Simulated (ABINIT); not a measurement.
**Phonon calculation, with input and output: Ta$_{2}$N (part 1 of 2)**

Ta$_{2}$N (3 atoms in the cell), computed with Kohn-Sham DFT of a periodic cell, LDA, PseudoDojo NC SR LDA v0.4.1 standard, no spin polarisation (ABINIT 10.8.3).

The structure derives from a Materials Project entry.

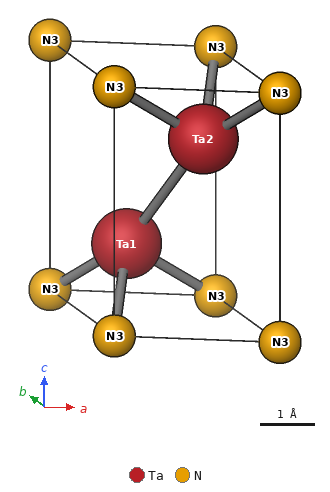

Figure 1. The input geometry (ball-and-stick view of the cell of the calculation, seen slightly off an axis; atoms are numbered from 1 in the order of the input). An atom can appear more than once, as a periodic image. Near neighbours in the periodic cell (some may lie outside the picture): Ta has 3 N at 2.18 Å and 12 Ta at 2.99 to 3.11 Å; N has 6 Ta at 2.18 Å.

### Input file
```
ndtset 2

pp_dirpath "./"
pseudos "Ta.upf, N.upf"

acell 5.8824557102 5.8824557101 9.2026657605
rprim
     1.0000000000     0.0000000000     0.0000000000
    -0.5000000000     0.8660254038     0.0000000000
     0.0000000000     0.0000000000     1.0000000000
ntypat 2
znucl 73 7
natom 3
typat 1 1 2
xred
            1/3            2/3   0.2547110000
            2/3            1/3   0.7452890000
            0.0            0.0            0.0

ecut 35.0

ngkpt 8 8 4
nshiftk 1
shiftk 0.0 0.0 0.5

ixc 7

nband 24
occopt 3
tsmear 0.00183747

nstep 80

prteig 0
prtebands 0
prtwf 0
prtden 0
prtpot 0

kptopt1 1
tolvrs1 1.0e-15
prtwf1 1
tolwfr1 1.0e-14
nbdbuf1 4
nline1 6

rfphon2 1
rfatpol2 1 3
rfdir2 1 1 1
getwfk2 1
kptopt2 2
nqpt2 1
qpt2 0.0 0.0 0.0
tolvrs2 1.0e-8
```

### File mrgddb.in
```
merged_DDB
Ta2N
2
runo_DS1_DDB
runo_DS2_DDB
```

### File anaddb.abi
```
ddb_filepath "merged_DDB"
output_file "anaddb.abo"
outdata_prefix "ana"
asr 1
chneut 0
dipdip 0
dieflag 0
enunit 0
eivec 1
nph1l 1
qph1l 0.0 0.0 0.0 1.0
```

Hardware: 4 threads of Arm Neoverse V2, 24 GiB of memory available, shared host.

Run as:
```bash
mpirun --bind-to none -np 4 abinit run.abi > log 2>&1
mrgddb < mrgddb.in > mrgddb.log 2>&1
anaddb anaddb.abi > anaddb.log 2>&1
```

### What the program printed
```
.Version 10.8.3 of ABINIT
 DATASET    1 : space group P-3 m 1 (#164); Bravais hP (primitive hexag.)
================================================================================
 Values of the parameters that define the memory need for DATASET  1.
     intxc =       0    ionmov =       0      iscf =       7    lmnmax =       8
     lnmax =       8     mgfft =      50  mpssoang =       4    mqgrid =    3001
     natom =       3  nloc_mem =       1    nspden =       1   nspinor =       1
    nsppol =       1      nsym =      12    n1xccc =    2501    ntypat =       2
    occopt =       3   xclevel =       1
       mpw =        2742          nfft =       51200          nkpt =          30
================================================================================
================================================================================

 DATASET    2 : space group P-3 m 1 (#164); Bravais hP (primitive hexag.)
================================================================================
 Values of the parameters that define the memory need for DATASET  2 (RF).
     intxc =       0      iscf =       7    lmnmax =       8     lnmax =       8
     mgfft =      50  mpssoang =       4    mqgrid =    3001     natom =       3
  nloc_mem =       1    nspden =       1   nspinor =       1    nsppol =       1
      nsym =      12    n1xccc =    2501    ntypat =       2    occopt =       3
   xclevel =       1
      nfft =       51200          nkpt =         128
================================================================================
================================================================================

--------------------------------------------------------------------------------
------------- Echo of variables that govern the present computation ------------
--------------------------------------------------------------------------------
 -outvars: echo values of preprocessed input variables --------
            acell      5.8824557102E+00  5.8824557101E+00  9.2026657605E+00 Bohr
              amu      1.80947900E+02  1.40067400E+01
             ecut      3.50000000E+01 Hartree
           getwfk1          0
           getwfk2          1
              ixc           7
           jdtset        1    2
                       outvar_i_n : Printing only first  50 k-points.
           kptopt1          1
           kptopt2          2
         kptrlatt        8    0    0      0    8    0      0    0    4
          kptrlen      3.68106630E+01
            natom           3
            nband1         24
            nband2         24
           nbdbuf1          4
           nbdbuf2          2
           ndtset           2
            ngfft          32      32      50
             nkpt1         30
             nkpt2        128
            nline1          6
            nline2          4
             nqpt1          0
             nqpt2          1
            nstep          80
             nsym          12
           ntypat           2
                       prtocc : prtvol=0, do not print more k-points.
           occopt           3
        optdriver1          0
        optdriver2          1
           prtden           0
        prtebands           0
           prteig           0
            prtwf1          1
            prtwf2          0
           rfphon1          0
           rfphon2          1
            rprim      1.0000000000E+00  0.0000000000E+00  0.0000000000E+00
                      -5.0000000000E-01  8.6602540380E-01  0.0000000000E+00
                       0.0000000000E+00  0.0000000000E+00  1.0000000000E+00
           shiftk      0.00000000E+00  0.00000000E+00  5.00000000E-01
          spgroup         164
           tolvrs1     1.00000000E-15
           tolvrs2     1.00000000E-08
           tolwfr1     1.00000000E-14
           tolwfr2     0.00000000E+00
           tsmear      1.83747000E-03 Hartree
            typat      1  1  2
                       outvars : Printing only first  50 k-points.
           xangst      1.7639396177E-11  1.7972114272E+00  1.2404020701E+00
                       1.5564307519E+00  8.9860571361E-01  3.6294389266E+00
                       0.0000000000E+00  0.0000000000E+00  0.0000000000E+00
            xcart      3.3333627801E-11  3.3962373878E+00  2.3440201985E+00
                       2.9412278551E+00  1.6981186939E+00  6.8586455620E+00
                       0.0000000000E+00  0.0000000000E+00  0.0000000000E+00
             xred      3.3333333333E-01  6.6666666667E-01  2.5471100000E-01
                       6.6666666667E-01  3.3333333333E-01  7.4528900000E-01
                       0.0000000000E+00  0.0000000000E+00  0.0000000000E+00
            znucl       73.00000    7.00000

================================================================================

 chkinp: Checking input parameters for consistency, jdtset=   1.

 chkinp: Checking input parameters for consistency, jdtset=   2.

================================================================================
== DATASET  1 ==================================================================

--- !DatasetInfo
iteration_state: {dtset: 1, }
dimensions: {natom: 3, nkpt: 30, mband: 24, nsppol: 1, nspinor: 1, nspden: 1, mpw: 2742, }
cutoff_energies: {ecut:  35.0, pawecutdg:  -1.0, }
electrons: {nelect:   3.10000000E+01, charge:   0.00000000E+00, occopt:   3.00000000E+00, tsmear:   1.83747000E-03, }
meta: {optdriver: 0, ionmov: 0, optcell: 0, iscf: 7, paral_kgb: 0, }
...

 Exchange-correlation functional for the present dataset will be:
  LDA: Perdew-Wang 92 LSD fit to Ceperley-Alder data - ixc=7
  J.P.Perdew and Y.Wang, PRB 45, 13244 (1992)

 Real(R)+Recip(G) space primitive vectors, cartesian coordinates (Bohr,Bohr^-1):
 R(1)=  5.8824557  0.0000000  0.0000000  G(1)=  0.1699970  0.0981478  0.0000000
 R(2)= -2.9412279  5.0943561  0.0000000  G(2)=  0.0000000  0.1962957  0.0000000
 R(3)=  0.0000000  0.0000000  9.2026658  G(3)=  0.0000000  0.0000000  0.1086642
 Unit cell volume ucvol=  2.7577927E+02 bohr^3
 Angles (23,13,12)=  9.00000000E+01  9.00000000E+01  1.20000000E+02 degrees

 getcut: wavevector=  0.0000  0.0000  0.0000  ngfft=  32  32  50
         ecut(hartree)=     35.000   => boxcut(ratio)=   2.04013

--- Pseudopotential description ------------------------------------------------
- pspini: atom type   1  psp file is ./Ta.upf
  73.00000  13.00000  180309                  znucl, zion, pspdat
12 -1012 3 -1 1432                            pspcod,pspxc,lmax,lloc,mmax
     nproj     2     2     2     2

- pspini: atom type   2  psp file is ./N.upf
   7.00000   5.00000  180309                  znucl, zion, pspdat
12 -1012 1 -1 1058                            pspcod,pspxc,lmax,lloc,mmax
     nproj     2     2     0     0

   1.50701842E+03                                ecore*ucvol(ha*bohr**3)
--------------------------------------------------------------------------------

================================================================================

--- !BeginCycle
iteration_state: {dtset: 1, }
solver: {iscf: 7, nstep: 80, nline: 6, wfoptalg: 0, }
tolerances: {tolwfr: 1.00E-14, tolvrs: 1.00E-15, }
...

     iter   Etot(hartree)      deltaE(h)  residm     vres2
 ETOT  1  -140.59744158157    -1.406E+02 6.036E-02 6.086E+02
 ETOT  2  -140.45083556239     1.466E-01 1.304E-04 1.670E+03
 ETOT  3  -140.79478832748    -3.440E-01 4.488E-03 9.625E+00
 ETOT  4  -140.79682396486    -2.036E-03 1.549E-05 1.042E-01
 ETOT  5  -140.79684210275    -1.814E-05 8.329E-07 6.998E-02
 ETOT  6  -140.79685482085    -1.272E-05 1.298E-07 1.797E-03
 ETOT  7  -140.79685512258    -3.017E-07 2.541E-09 5.507E-05
 ETOT  8  -140.79685513618    -1.360E-08 2.007E-10 2.059E-07
 ETOT  9  -140.79685513622    -3.897E-11 5.575E-13 9.056E-11
 ETOT 10  -140.79685513622     1.307E-12 7.641E-15 1.165E-11
 ETOT 11  -140.79685513622    -1.904E-12 7.550E-15 2.589E-12
 ETOT 12  -140.79685513622     1.364E-12 7.573E-15 5.590E-14
 ETOT 13  -140.79685513622    -1.421E-13 7.571E-15 2.775E-16

 At SCF step   13  max residual=  7.57E-15 < tolwfr=  1.00E-14 AND vres2   =  2.77E-16 < tolvrs=  1.00E-15 =>converged.

 Cartesian components of stress tensor (hartree/bohr^3)
  sigma(1 1)=  5.66543871E-04  sigma(3 2)=  0.00000000E+00
  sigma(2 2)=  5.66543871E-04  sigma(3 1)=  0.00000000E+00
  sigma(3 3)=  5.53288804E-04  sigma(2 1)= -2.00041644E-13

--- !ResultsGS
iteration_state: {dtset: 1, }
comment   : Summary of ground state results
lattice_vectors:
- [  5.8824557,   0.0000000,   0.0000000, ]
- [ -2.9412279,   5.0943561,   0.0000000, ]
- [  0.0000000,   0.0000000,   9.2026658, ]
lattice_lengths: [   5.88246,    5.88246,    9.20267, ]
lattice_angles: [ 90.000,  90.000, 120.000, ] # degrees, (23, 13, 12)
lattice_volume:   2.7577927E+02
convergence: {deltae: -1.421E-13, res2:  2.775E-16, residm:  7.571E-15, diffor: null, }
etotal    :  -1.40796855E+02
entropy   :   0.00000000E+00
fermie    :   5.22227566E-01
cartesian_stress_tensor: # hartree/bohr^3
- [  5.66543871E-04,  -2.00041644E-13,   0.00000000E+00, ]
- [ -2.00041644E-13,   5.66543871E-04,   0.00000000E+00, ]
- [  0.00000000E+00,   0.00000000E+00,   5.53288804E-04, ]
pressure_GPa:  -1.6538E+01
xred      :
- [  3.3333E-01,   6.6667E-01,   2.5471E-01, Ta]
- [  6.6667E-01,   3.3333E-01,   7.4529E-01, Ta]
- [  0.0000E+00,   0.0000E+00,   0.0000E+00,  N]
cartesian_forces: # hartree/bohr
- [ -7.62902818E-30,  -4.84508362E-29,  -1.19341429E-02, ]
- [  1.52580564E-29,   7.04739436E-29,   1.19341429E-02, ]
- [ -7.62902818E-30,  -2.20231074E-29,  -0.00000000E+00, ]
force_length_stats: {min:   2.33070661E-29, max:   1.19341429E-02, mean:   7.95609529E-03, }
...

 Integrated electronic density in atomic spheres:
 ------------------------------------------------
 Atom  Sphere_radius  Integrated_density
    1        2.00000          9.24215684
    2        2.00000          9.24215684
    3        2.00000          5.33645331
================================================================================

 ----iterations are completed or convergence reached----

 Mean square residual over all n,k,spin=   10.836E-16; max=  75.708E-16
 reduced coordinates (array xred) for    3 atoms
       0.333333333333      0.666666666667      0.254711000000
       0.666666666667      0.333333333333      0.745289000000
       0.000000000000      0.000000000000      0.000000000000
 rms dE/dt=  5.1772E-02; max dE/dt=  1.0983E-01; dE/dt below (all hartree)
    1       0.000000000000      0.000000000000      0.109825928588
    2      -0.000000000000     -0.000000000000     -0.109825928588
    3       0.000000000000      0.000000000000      0.000000000000

 cartesian coordinates (angstrom) at end:
    1      0.00000000001764     1.79721142721241     1.24040207011304
    2      1.55643075194495     0.89860571360621     3.62943892659712
    3      0.00000000000000     0.00000000000000     0.00000000000000

 cartesian forces (hartree/bohr) at end:
    1     -0.00000000000000    -0.00000000000000    -0.01193414293711
    2      0.00000000000000     0.00000000000000     0.01193414293711
    3     -0.00000000000000    -0.00000000000000    -0.00000000000000
 frms,max,avg= 5.6258089E-03 1.1934143E-02   0.000E+00  0.000E+00  0.000E+00 h/b

 cartesian forces (eV/Angstrom) at end:
    1     -0.00000000000000    -0.00000000000000    -0.61367830380042
    2      0.00000000000000     0.00000000000000     0.61367830380042
    3     -0.00000000000000    -0.00000000000000    -0.00000000000000
 frms,max,avg= 2.8929073E-01 6.1367830E-01   0.000E+00  0.000E+00  0.000E+00 e/A
 length scales=  5.882455710200  5.882455710100  9.202665760500 bohr
              =  3.112861503872  3.112861503819  4.869840996710 angstroms
 Fermi (or HOMO) energy (hartree) =   0.52223   Average Vxc (hartree)=  -0.49895
 Eigenvalues (hartree) for nkpt=  30  k points:
 kpt#   1, nband= 24, wtk=  0.00781, kpt=  0.0000  0.0000  0.1250 (reduced coord)
  -1.99799   -1.99539   -0.78398   -0.75894   -0.75894   -0.75465   -0.75465   -0.75135
  -0.10554    0.21224    0.30116    0.30116    0.35258    0.48737    0.50734    0.50734
   0.53756    0.53756    0.54647    0.57617    0.57617    0.68627    0.75585    0.75585
      occupation numbers for kpt#   1
   2.00000    2.00000    2.00000    2.00000    2.00000    2.00000    2.00000    2.00000
   2.00000    2.00000    2.00000    2.00000    2.00000    2.00000    1.99940    1.99940
   0.00047    0.00047    0.00000    0.00000    0.00000    0.00000    0.00000    0.00000
 prteigrs : prtvol=0 or 1, do not print more k-points.

--- !EnergyTerms
iteration_state     : {dtset: 1, }
comment             : Components of total free energy in Hartree
kinetic             :  4.12998688459092E+01
hartree             :  1.65204300446111E+01
xc                  : -3.24359977997964E+01
Ewald energy        : -1.08472771547470E+02
psp_core            :  5.46458201466765E+00
local_psp           : -7.10763738594088E+01
non_local_psp       :  7.90383870426245E+00
internal            : -1.40796423597225E+02
'-kT*entropy'       : -4.31538993378340E-04
total_energy        : -1.40796855136218E+02
total_energy_eV     : -3.83127760733107E+03
band_energy         : -1.26767762731689E+01
...
```
